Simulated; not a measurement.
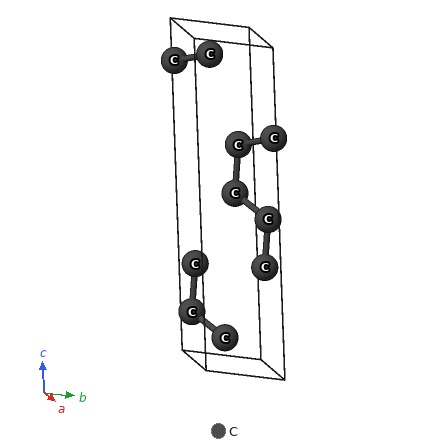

System: C, space group R-3m (No. 166). The picture shows the cell.

Structure:
```yaml
crystal:
  lattice:
    - [-2.49129, 0.00000, 0.00000]
    - [-1.24565, -2.15752, 0.00000]
    - [1.24565, 0.71917, 10.25388]
  atoms:
    - { symbol: C, position: [0.02482, 0.02482, 0.87416] }
    - { symbol: C, position: [0.97518, 0.97518, 0.72524] }
    - { symbol: C, position: [0.10870, 0.10870, 0.12579] }
    - { symbol: C, position: [0.89130, 0.89130, 0.47361] }
    - { symbol: C, position: [0.15837, 0.15837, 0.27480] }
    - { symbol: C, position: [0.84163, 0.84163, 0.32460] }
    - { symbol: C, position: [0.37486, 0.37486, 0.92429] }
    - { symbol: C, position: [0.62514, 0.62514, 0.67511] }
    - { symbol: C, position: [0.42532, 0.42532, 0.07567] }
    - { symbol: C, position: [0.57468, 0.57468, 0.52373] }
```

Method: rigid slide of a crystal across a plane by tilting cell vector c, one fault a cell, unrelaxed, by plane-wave density functional theory with PAW datasets, free energies less that of the undisturbed cell; scalar-relativistic. Level: LDA, no spin polarisation.

```csv
setting,value
wave cutoff,420 eV
k mesh,10×10×3
occupations,Gaussian
smearing width,0.05 eV
k shift,"(0, 0, 0) (mesh steps)"
start,relaxed
height of the cut,0 (fraction of cell vector c)
slip vector,"(1, 1) (multiples of cell vectors a and b)"
```

Predict the fault energy against slip. The slip takes the values 0.0000, 0.0833, 0.1667, 0.2500, 0.3333, 0.4167, 0.5000, 0.5833, 0.6667, 0.7500, 0.8333, 0.9167.

The highest fault energy among the points, a lower bound to the barrier to rigid slip along this vector, is 13900 mJ/m² at slip 0.333; a local minimum of 12500 mJ/m² at slip 0.5 lies on this line, which needn't make it a metastable fault. The spacing at cut is 1.55 Å.

| slip (fraction of the slip vector) | fault energy (mJ/m²) |
| --- | --- |
| 0.0000 | 0.0 |
| 0.0833 | 1453.1 |
| 0.1667 | 5651.1 |
| 0.2500 | 11252.9 |
| 0.3333 | 13892.7 |
| 0.4167 | 13040.3 |
| 0.5000 | 12467.6 |
| 0.5833 | 12997.2 |
| 0.6667 | 13839.7 |
| 0.7500 | 11235.3 |
| 0.8333 | 5648.7 |
| 0.9167 | 1452.6 |

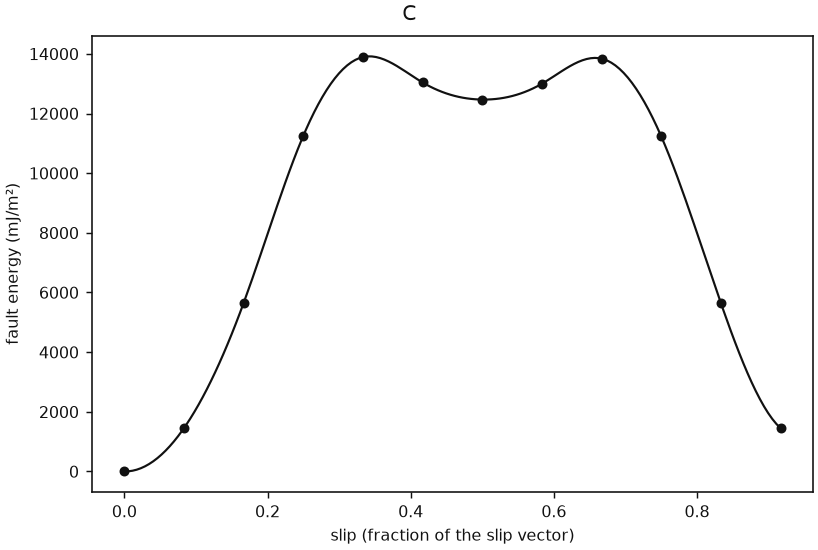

Limits of the calculation: gap closes along the scan on a mesh chosen for the insulator; odd k mesh can miss points on the zone edge.

Cost: 12 of the runs behind this (LDA single point; inputs of 10 atoms) took 3.5 to 5.3 s of wall time each (median 4.3 s), on 2 threads of Intel Xeon Platinum 8259CL (Skylake/Cascade Lake). Launch command: `dft run input.yaml --threads 2 --pin off --max-ram 5120MiB --backend cpu --events-out ev --progress --plain --runs-dir out`. The hosts were shared, and the program was a development build.
